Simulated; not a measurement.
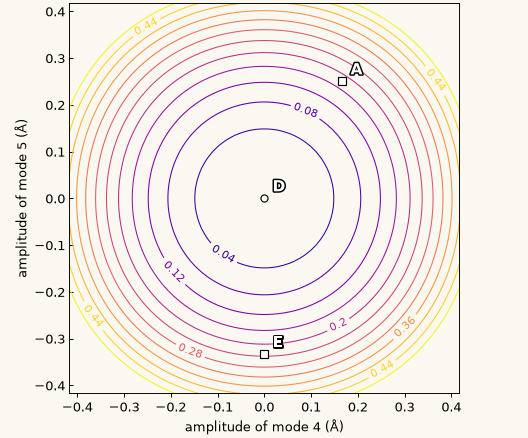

MgSe (Fm-3m, No. 225; 4 atoms in the cell). The energy is mapped over two normal modes frozen in (zone-centre modes of the 4-atom cell of this scan, which folds in the wave vector (0, 1/2, 1/2) of the primitive cell). Coordinates scanned: (1) amplitude of mode 4 (75 cm⁻¹), largest displacement; (2) amplitude of mode 5 (75 cm⁻¹), largest displacement. Nothing is relaxed (the cell and all other modes fixed). Grid: 11 × 11 points; 21 points were computed and 100 follow by symmetry. Points are written as (first, second). All energies are given in eV per cell relative to the lowest grid point. These are results of DFT PBEsol, scalar-relativistic, plane waves, PAW, not measurements. Settings: cutoff 520 eV, k-mesh 8×8×6 in the order of the run's cell vectors, gaussian smearing 0.05 eV, no spin polarisation.

Drawn: contour lines labelled in eV (none above 0.48), lettered points. Between grid points the surface is interpolated.

Question: Is D the lowest point of the computed grid?

Answer: Yes. D, at (0.000 Å, 0.000 Å), has the lowest energy of the grid.

Question: What kind of point is each of A, D, E: minimum, saddle, maximum or slope?

Answer: A: on a slope; D: minimum; E: on a slope. (In these two coordinates alone; a stationary point may lie a little off the grid point.)

Run time: the run behind this (4 atoms in its input) took 5.6 min (wall time) on one thread of Arm Neoverse V2. Launch command: `dft run input.yaml --threads 1 --pin off --max-ram 2048MiB --backend cpu --events-out ev --progress --plain --runs-dir out`. The host was shared, and the program was a development build.
